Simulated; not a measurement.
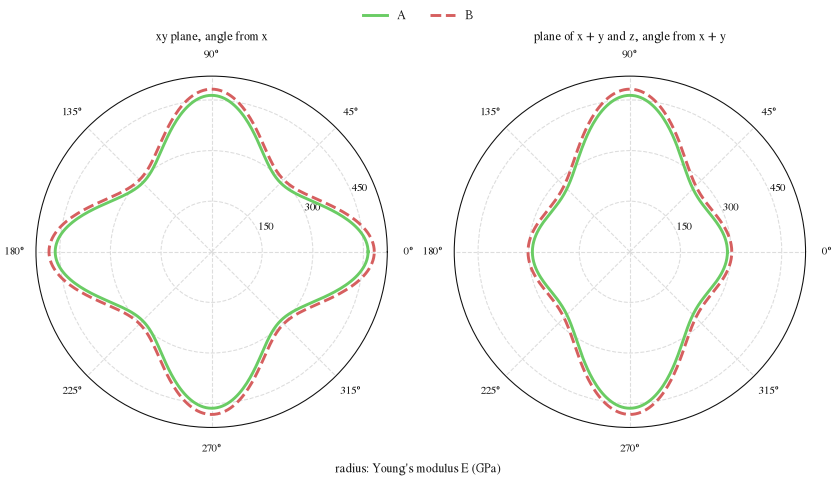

The figure compares two calculations of the directional Young's modulus. The first is for MnV, space group Pm-3m (No. 221).

Cell as given: a = 2.831 Å, b = 2.831 Å, c = 2.831 Å, α = 90.00°, β = 90.00°, γ = 90.00°; 2 atoms.

Calculation: elastic stress-strain coefficients at zero temperature from small strains of the given cell, Voigt order xx yy zz yz xz xy, Cartesian axes of the cell vectors; plane waves with PAW datasets, Γ-centred k mesh. Level: PBEsol, no spin polarisation.

- wave cutoff: 420 eV
- k mesh: 14×14×14
- occupations: Fermi–Dirac
- smearing width: 0.15 eV
- ions: relaxed
- strain amplitude: 0.005

In the second, the cell is compressed by 1.4 % in volume, to 11.18 Å³/atom.

Which of A and B is the second calculation, and what did the change do?

B. The bulk modulus rises from 270.8 to 287.2 GPa (+6.1 %), the shear modulus rises from 126.6 to 131.7 GPa (+4.0 %), the least Young's modulus over all directions rises from 256.8 to 268.6 GPa (+4.6 %) and the largest rises from 463.7 to 482.1 GPa (+4.0 %). The shift of the bulk modulus amounts to a pressure derivative K′ = −d ln K/d ln V of 4.09.

For both, limits of the calculation: metal sensitive to the k mesh; no spin polarisation, a magnetic state may lie lower.

Run times: two timed runs behind this (PBEsol elastic-constant; inputs of 2 atoms) took 76 s of wall time each, on one thread of Arm Neoverse V1. Launch command: `dft run input.yaml --threads 1 --pin off --max-ram 3072MiB --backend cpu --events-out ev --progress --plain --runs-dir out`. The hosts were shared, and the program was a development build.
